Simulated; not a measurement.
# SnSe: band-structure calculation

SnSe (Pnma, 8 atoms in the cell), computed with DFT r2SCAN, scalar-relativistic, plane waves, PAW, no spin polarisation.

The structure derives from an entry of the Crystallography Open Database. Figures and captions count atoms from 1; the log counts them from 0 in places.

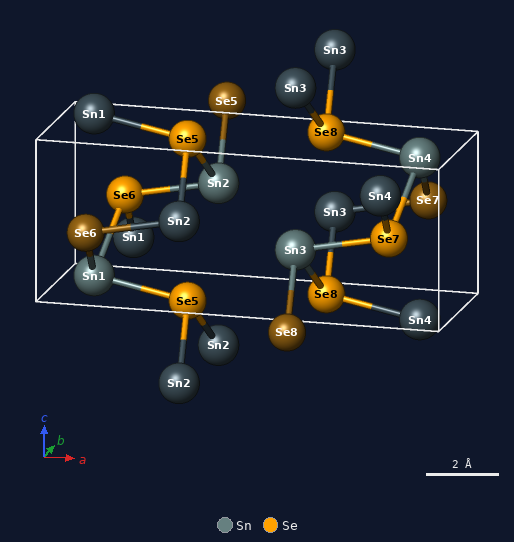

**Figure 1.** The structure (ball-and-stick view of the cell of the calculation, seen slightly off an axis; neighbours outside the cell are drawn fainter; atoms are numbered from 1 in the order of the input).

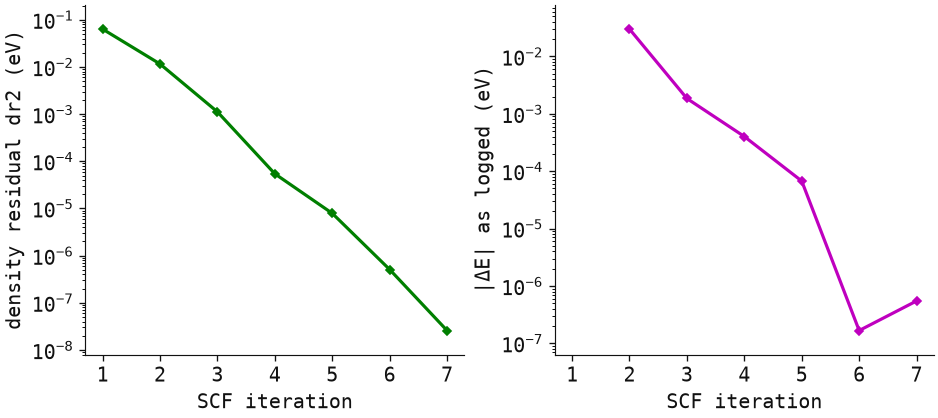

**Figure 2.** Convergence of the self-consistent field: density residual dr2 and size of the energy change against the SCF iteration. The residual falls at every step.

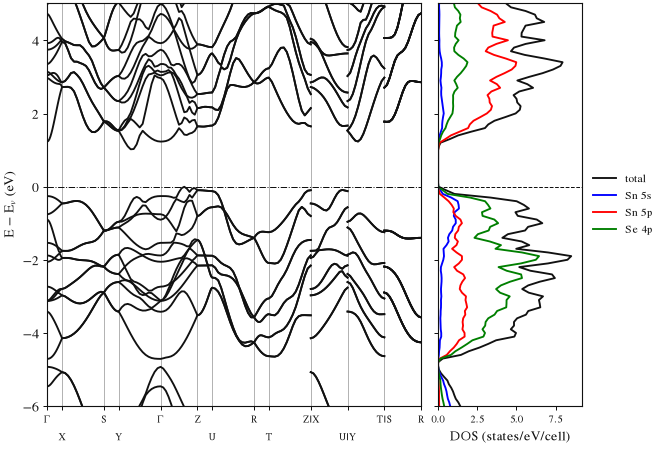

**Figure 3.** Band structure along Γ–X–S–Y–Γ–Z–U–R–T–Z|X–U|Y–T|S–R and density of states (projected on Löwdin-orthogonalised atomic shells), with energies from the valence-band top. There is a gap of 1.02 eV on this path, indirect, from between Γ and Z to between Y and Γ.

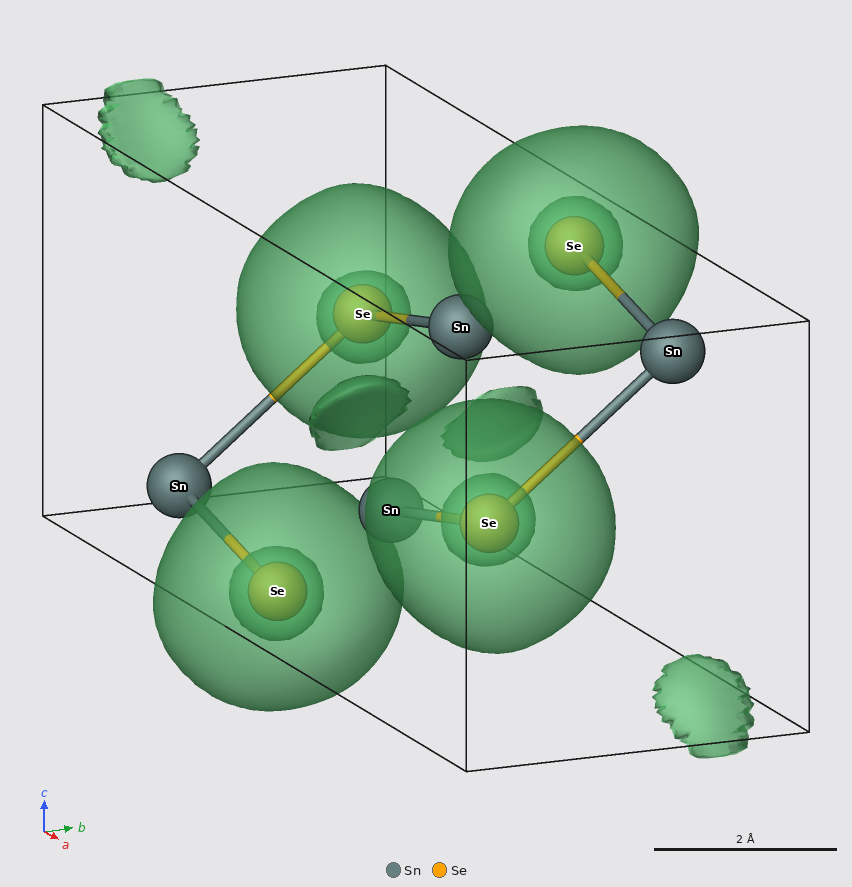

**Figure 4.** Isosurface of the ELF at 0.6 (green), seen slightly off an axis. Only the valence region is drawn (cores and ρ < 0.01 e/Å³ removed). Sticks mark near contacts. The outline is the cell set on symmetry axes. Values along some short contacts: Sn–Se (2.76 Å): the ELF is about 0.55 at the midpoint. The plotted fields are those of the smooth pseudo-waves, so they aren't physical inside the PAW spheres.

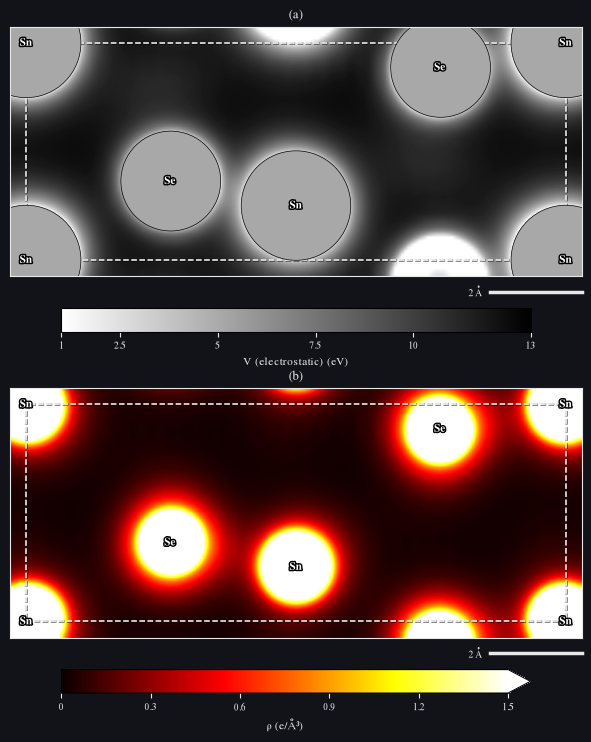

**Figure 5.** (a) electrostatic potential (local pseudopotential plus Hartree) felt by an electron; (b) valence electron density on the (010) plane of the conventional cell. Grey discs, where drawn, cover atomic cores. The plane passes through Sn and Se nuclei. Sn–Se (2.76 Å): the density is about 0.35 e/Å³ at the midpoint. Away from the nuclei the density in this plane falls to 0.02 e/Å³ at its lowest. Outside the cores the potential energy rises away from the atoms and is highest about 2.2 Å from the nearest atoms; outside the discs it spans about 11 eV, and its zero is arbitrary.

The input that produced these results follows, with the program's output.

### The input
```yaml
crystal:
  lattice:
    - [11.6761522078, 0.0, 0.0]
    - [0.0, 4.1249808271, 0.0]
    - [0.0, 0.0, 4.6975287415]
  atoms:
    - { symbol: Sn, position: [0.1200597182, 0.25, 0.1246083103] }
    - { symbol: Sn, position: [0.3799402818, 0.75, 0.6246083103] }
    - { symbol: Sn, position: [0.6200597182, 0.25, 0.3753916897] }
    - { symbol: Sn, position: [0.8799402818, 0.75, 0.8753916897] }
    - { symbol: Se, position: [0.352101249, 0.25, 0.0117931103] }
    - { symbol: Se, position: [0.147898751, 0.75, 0.5117931103] }
    - { symbol: Se, position: [0.852101249, 0.25, 0.4882068897] }
    - { symbol: Se, position: [0.647898751, 0.75, 0.9882068897] }
basis:
  ecutwfc: 500
kpoints:
  mp_grid: { grid: [4, 6, 6] }
  band_path:
    path:
      - [[0.0, 0.0, 0.0], [0.5, 0.0, 0.0], [0.5, 0.5, 0.0], [0.0, 0.5, 0.0], [0.0, 0.0, 0.0], [0.0, 0.0, 0.5], [0.5, 0.0, 0.5], [0.5, 0.5, 0.5], [0.0, 0.5, 0.5], [0.0, 0.0, 0.5]]
      - [[0.5, 0.0, 0.0], [0.5, 0.0, 0.5]]
      - [[0.0, 0.5, 0.0], [0.0, 0.5, 0.5]]
      - [[0.5, 0.5, 0.0], [0.5, 0.5, 0.5]]
    npoints: 14
hamiltonian:
  xc: r2scan
scf:
  occupations: { method: gaussian, width: 0.02 }
  n_extra_bands: 20
output:
  forces: true
  stress: true
  eigenvalues: true
  populations: true
  dos: { projected: true, de: 0.02, nscf_kmesh: { grid: [6, 9, 9] } }
  bader: true
  write_density: true
  write_potential: true
  elf: true
  volumetric_format: npy
```

Run as:
```bash
dft run input.yaml --threads 8 --pin off --max-ram 22528MiB --backend cpu --events-out ev --progress --plain --runs-dir out
```

### Log
```
scf.n_extra_bands = 20 over 60 filled bands (N_el = 120.0): the run solves 80 bands
Engine: dft, aarch64-unknown-linux-gnu
Pseudopotentials: kind: paw
Pseudopotential: Sn, paw, valence charge 14, recommended cutoff 500 eV (meta_gga), Sn.paw
Pseudopotential: Se, paw, valence charge 16, recommended cutoff 500 eV (meta_gga), Se.paw
Functional definition: r2SCAN
  parameter k0 = 0.174
  parameter k1 = 0.065
  parameter a1 = 4.9479
  exchange = r2scan_x(k0 = k0, k1 = k1, a1 = a1)
  correlation = r2scan_c
Crystal: 8 atoms, lattice volume = 226.251 Å³
Basis set: ecut = 500 eV, 5789 PW (Γ), exchange–correlation on 360×128×144 points (64 copies of the dense FFT grid, shifted against one another)
Bands: 80, of which v1, the nominal top of the filled ones, is band 60 counted from 1 (59 counted from 0)
Symmetry: 8 space group operations
Space group: Pnma (ITA 62), of the structure as read, at distance tolerance 6.1e-5 Å
k-points: 48 of 144
Non-local potential: Sn, projectors of the file, l = 0: 2, l = 1: 2, l = 2: 2, l = 3: 2
Non-local potential: Se, projectors of the file, l = 0: 2, l = 1: 2, l = 2: 3, l = 3: 1
PAW form: soft (Blöchl's): semilocal exchange-correlation on the pseudo side does not see the compensation charge
PAW frozen core: Sn, regenerated for the run's functional (the file was generated under x = pbe(κ = 0.804, μ = 0.2195149727645171), c = pbe(β = 0.06672455060314922))
PAW frozen core: Se, regenerated for the run's functional (the file was generated under x = pbe(κ = 0.804, μ = 0.2195149727645171), c = pbe(β = 0.06672455060314922))
PAW one-centre angular grid: Sn, 590 points (default); XC on 249 of its mesh's 2787 points in the sphere
PAW one-centre angular grid: Se, 590 points (default); XC on 160 Gauss nodes
Initial density: superposition of atomic densities (neutral atoms: chi_scale 0, normalization atom), corrected by the library's trained network
Initial wavefunctions: pseudopotential atomic-orbital guess
Functional: x = r2scan, c = r2scan; τ floored in thin density (d = 2e-4 eV/Å³)
SCF iter   1: F=—  HF=-46070.681349 eV  |F-HF|=—  |Δ(HF+E_count)|=         —  Δρ=5.13e-3  dr2=6.37e-2  dr2_τ=1.51e-2  ethr=1.77e-3  ⟨swp⟩=6.2  Hψ=15074  notcnv=0  defer=299
preconditioner: auto → Resta (q_TF=auto, 2.455 Å⁻¹)  ε∞=2.3  [insulator: Δε(μ)=1.016 eV  Ē_g=19.232 eV  σ=0.020 eV  W_gap=1.00  n_scr=56 (ndim 8)  ℏωp=22.1 eV  f_vac=0.006  D(μ)=0.00/eV (n_scr^D=0)  ε∞_Penn≈2.3]
SCF iter   2: F=—  HF=-46070.711384 eV  |F-HF|=—  |Δ(HF+E_count)|=   3.00e-2  Δρ=2.33e-3  dr2=1.16e-2  dr2_τ=3.86e-4  ethr=5.31e-5  ⟨swp⟩=2.1  Hψ=6641  notcnv=0  defer=658
SCF iter   3: F=—  HF=-46070.713236 eV  |F-HF|=—  |Δ(HF+E_count)|=   1.85e-3  Δρ=8.19e-4  dr2=1.12e-3  dr2_τ=2.79e-5  ethr=9.65e-6  ⟨swp⟩=2.8  Hψ=5139  notcnv=0  defer=658
SCF iter   4: F=—  HF=-46070.713638 eV  |F-HF|=—  |Δ(HF+E_count)|=   4.02e-4  Δρ=1.70e-4  dr2=5.44e-5  dr2_τ=1.78e-6  ethr=9.36e-7  ⟨swp⟩=2.6  Hψ=5475  notcnv=0  defer=658
SCF iter   5: F=—  HF=-46070.713705 eV  |F-HF|=—  |Δ(HF+E_count)|=   6.73e-5  Δρ=5.03e-5  dr2=7.89e-6  dr2_τ=2.85e-7  ethr=4.54e-8  ⟨swp⟩=2.9  Hψ=5954  notcnv=0  defer=658
SCF iter   6: F=—  HF=-46070.713706 eV  |F-HF|=—  |Δ(HF+E_count)|=   1.67e-7  Δρ=1.68e-5  dr2=5.08e-7  dr2_τ=2.77e-8  ethr=6.58e-9  ⟨swp⟩=2.0  Hψ=5102  notcnv=0  defer=658
SCF iter   7: F=-46070.713706 eV  HF=-46070.713706 eV  |F-HF|=1.65e-8  |Δ(HF+E_count)|=   5.48e-7  Δρ=3.45e-6  dr2=2.58e-8  dr2_τ=1.13e-9  ethr=8.33e-11  ⟨swp⟩=17.8  Hψ=31347  notcnv=0
SCF 1 converged in 7 iterations: F = -46070.713706 eV  dr2 = 2.58e-8
  Residual-converged pass: ⟨swp⟩=1.0  Hψ=4033  notcnv=0  max |occ|·‖R‖ = 6.9e-9 eV (tolerance 1.0e-8 eV)  dr2=2.58e-8  dr2_τ=1.13e-9  dr2_onsite=2.37e-9  max |Δocc| = 1.6e-295
  greatest PAW one-centre occupation: 1.000 electrons in one spin orbital (limit 2), on the Se atom at site 7 (counted from 0), in its partial waves of l = 2
NSCF: frozen V_eff on 172 k-points
NSCF: frozen V_eff on 100 k-points
SCF converged after 7 iterations
Free energy (F): -46070.713706 eV
Harris-Foulkes:  -46070.713706 eV  (|F-HF|=1.65e-8)
Internal energy: -46070.713706 eV  (E = F + TS)
E sigma→0 (E₀):  -46070.713706 eV
Fermi energy:    8.470002 eV
--- Per-component energies (eV) ---
  E_band       = -2058.533561
  E_kinetic    = 1214.788510
  E_local      = -13848.382974  (includes V_loc(G=0)·N_el)
  E_nonlocal   = -2514.384628
  E_hartree    = 7247.069110
  E_xc         = -1894.581713
  E_vxc        = -842.213359  (∫ρ·V_xc dr)
  E_paw        = -24325.530236  (= ΣΔE_a)
  E_vpaw       = -609.307181  (= ΣTr[D̂ρ^β])
  E_aug_tail   = -0.000831  (compensation charges beyond the density's cutoff)
  E_vtau       = 46.829605  (kinetic-family band-sum trace: ∫τ·v_τ [+ j·A + Jᵃ·Aᵃ] dr)
  E_ewald      = -11945.573143
  E_core_change = -4.117802  (= ΣΔE_core)
  E_smearing   = -0.000000  (= −TS)
  E_closure    = 0.000000  (closes the sum)
  Σ components = -46070.713706   (vs F -46070.713706, Δ=0.00e0)
--- Forces (eV/Å), atoms counted from 1 ---
  atom   1  Sn    -0.00220415     0.00000000    -0.00088189
  atom   2  Sn     0.00220415     0.00000000    -0.00088189
  atom   3  Sn    -0.00220415     0.00000000     0.00088189
  atom   4  Sn     0.00220415     0.00000000     0.00088189
  atom   5  Se     0.00078075     0.00000000     0.00077263
  atom   6  Se    -0.00078075     0.00000000     0.00077263
  atom   7  Se     0.00078075     0.00000000    -0.00077263
  atom   8  Se    -0.00078075     0.00000000    -0.00077263
  max |Σ_I F_I| component: 4.34e-19 eV/Å
--- Stress (GPa, compression-positive) ---
        0.017666       0.000000       0.000000
        0.000000       0.008762       0.000000
        0.000000       0.000000       0.000820
  P = ⅓ Tr σ = 0.0091 GPa (0.091 kbar)
--- Band table (eV; the first three rows and the last of 48) ---
  k-point 0: bands = ["-40.1293", "-40.1292", "-40.1292", "-40.1292", "-40.1273", "-40.1272", "-40.1271", "-40.1271", "-40.0971", "-40.0970", "-40.0969", "-40.0968", "-40.0925", "-40.0925", "-40.0924", "-40.0924", "-40.0826", "-40.0826", "-40.0823", "-40.0823", "-13.9892", "-13.9787", "-13.9722", "-13.9667", "-13.9666", "-13.9630", "-13.9629", "-13.9594", "-13.9391", "-13.9365", "-13.9335", "-13.9270", "-13.9244", "-13.9243", "-13.8988", "-13.8981", "-13.8948", "-13.8919", "-13.8907", "-13.8879", "-6.1321", "-5.8578", "-5.0983", "-4.7171", "0.7016", "1.5750", "2.5106", "3.0426", "3.2610", "4.5482", "4.8449", "4.8482", "4.8518", "5.2348", "5.9155", "6.0869", "6.4327", "7.0654", "7.2138", "7.7108", "9.2003", "10.9364", "11.0092", "11.1055", "11.3204", "11.7123", "11.8900", "12.6898", "12.9611", "13.3166", "13.7360", "14.1567", "14.4903", "14.8088", "15.1928", "15.6726", "15.7783", "16.6932", "16.7083", "17.0486"]
  k-point 1: bands = ["-40.1293", "-40.1292", "-40.1292", "-40.1292", "-40.1272", "-40.1272", "-40.1271", "-40.1271", "-40.0971", "-40.0970", "-40.0969", "-40.0968", "-40.0925", "-40.0925", "-40.0924", "-40.0924", "-40.0826", "-40.0825", "-40.0824", "-40.0823", "-13.9877", "-13.9780", "-13.9729", "-13.9673", "-13.9672", "-13.9641", "-13.9629", "-13.9599", "-13.9373", "-13.9343", "-13.9331", "-13.9275", "-13.9249", "-13.9235", "-13.8990", "-13.8974", "-13.8943", "-13.8924", "-13.8916", "-13.8884", "-6.0345", "-5.7666", "-5.1136", "-4.7633", "0.4010", "1.4318", "1.8810", "2.5979", "3.3541", "4.7982", "4.9871", "5.3298", "5.3610", "5.4909", "5.9702", "6.4385", "6.4440", "6.8855", "7.4720", "7.6732", "9.3304", "10.1834", "10.9787", "11.0756", "11.1909", "11.2640", "12.2168", "12.3258", "12.3450", "13.1380", "13.5574", "13.6019", "14.3884", "14.9513", "15.0375", "15.7973", "15.8141", "16.3257", "16.8395", "17.4581"]
  k-point 2: bands = ["-40.1293", "-40.1292", "-40.1292", "-40.1292", "-40.1272", "-40.1272", "-40.1271", "-40.1271", "-40.0970", "-40.0969", "-40.0969", "-40.0968", "-40.0925", "-40.0925", "-40.0924", "-40.0924", "-40.0825", "-40.0825", "-40.0824", "-40.0824", "-13.9837", "-13.9758", "-13.9751", "-13.9695", "-13.9683", "-13.9665", "-13.9629", "-13.9611", "-13.9328", "-13.9320", "-13.9294", "-13.9287", "-13.9258", "-13.9232", "-13.8984", "-13.8962", "-13.8940", "-13.8935", "-13.8931", "-13.8897", "-5.7735", "-5.5202", "-5.2093", "-4.9227", "0.0502", "0.8527", "1.2232", "1.8926", "3.7573", "5.0879", "5.3673", "5.6933", "6.0206", "6.0545", "6.1267", "6.3643", "6.6758", "7.4664", "7.5393", "7.9578", "9.3779", "9.9130", "9.9343", "10.5080", "10.5591", "11.1383", "11.2462", "11.7976", "12.1690", "12.5881", "13.0569", "13.9542", "14.7231", "15.3180", "16.0938", "16.1044", "16.1371", "16.2551", "17.1219", "17.3725"]
  k-point 47: bands = ["-40.1293", "-40.1293", "-40.1293", "-40.1293", "-40.1270", "-40.1270", "-40.1270", "-40.1270", "-40.0969", "-40.0969", "-40.0969", "-40.0969", "-40.0925", "-40.0925", "-40.0925", "-40.0925", "-40.0824", "-40.0824", "-40.0824", "-40.0824", "-13.9857", "-13.9857", "-13.9857", "-13.9857", "-13.9556", "-13.9556", "-13.9556", "-13.9556", "-13.9340", "-13.9340", "-13.9340", "-13.9340", "-13.9136", "-13.9136", "-13.9136", "-13.9136", "-13.8851", "-13.8851", "-13.8851", "-13.8851", "-4.8954", "-4.8954", "-4.8954", "-4.8954", "1.0935", "1.0935", "1.0935", "1.0935", "3.7138", "3.7138", "3.7138", "3.7138", "4.3970", "4.3970", "4.3970", "4.3970", "6.5694", "6.5694", "6.5694", "6.5694", "10.8243", "10.8243", "10.8243", "10.8243", "12.7061", "12.7061", "12.7061", "12.7061", "14.7152", "14.7152", "14.7152", "14.7152", "15.4182", "15.4182", "15.4182", "15.4182", "17.6955", "17.6955", "17.6955", "17.6955"]
--- Löwdin populations: 8 sites ---
  site symbol       q [e]
     0     Sn     13.6009
     1     Sn     13.6009
     2     Sn     13.6009
     3     Sn     13.6009
     4     Se     16.3350
     5     Se     16.3350
     6     Se     16.3350
     7     Se     16.3350
  spilling = 0.002135 (of n_electrons = 120.000000)
--- Bader charges: 8 sites ---
  site symbol  charge [e]  shift [e]
     0     Sn      0.8741     0.0007
     1     Sn      0.8740     0.0007
     2     Sn      0.8741     0.0007
     3     Sn      0.8740     0.0007
     4     Se     -0.8741     0.0007
     5     Se     -0.8741     0.0007
     6     Se     -0.8741     0.0007
     7     Se     -0.8741     0.0007
  estimated error of the sums over rays = 3.4e-4 e
```

### File bader_charges.tsv
```
# site	symbol	x_ang	y_ang	z_ang	partial_charge_e	electrons	volume_ang3	relative_density_drop	shared_charge_e	partial_wave_shift_e
# quadrature_error_electrons = 3.4e-4
0	Sn	1.4018	1.0312	0.5854	0.87406	49.12594	25.35	-	0.87406	0.00073
1	Sn	4.4362	3.0937	2.9341	0.87404	49.12596	25.35	-	0.87404	0.00073
2	Sn	7.2399	1.0312	1.7634	0.87407	49.12593	25.35	-	0.87407	0.00073
3	Sn	10.2743	3.0937	4.1122	0.87405	49.12595	25.35	-	0.87405	0.00073
4	Se	4.1112	1.0312	0.0554	-0.87405	34.87405	31.21	-	-0.87405	0.00073
5	Se	1.7269	3.0937	2.4042	-0.87405	34.87405	31.21	-	-0.87405	0.00073
6	Se	9.9493	1.0312	2.2934	-0.87405	34.87405	31.21	-	-0.87405	0.00073
7	Se	7.5650	3.0937	4.6421	-0.87406	34.87406	31.21	-	-0.87406	0.00073
```

### Key numbers

| quantity | value |
| --- | --- |
| outcome | converged |
| space group (tolerance 0.01 Å) | Pnma (62) |
| electrons treated | 120 |
| free energy | −46070.7137 eV |
| Fermi energy | 8.470 eV |
| gap on the k-point mesh | 1.02 eV |
| gap on the band path | 1.03 eV |
| pressure | 0.01 GPa |
| largest force (length of the vector) | 0.002 eV/Å |
| hardware | 8 threads of Arm Neoverse V1, 24 GiB of memory available, shared host |
| wall time | 69 s (CPU time 9 min) |
| peak memory | 3 GiB |
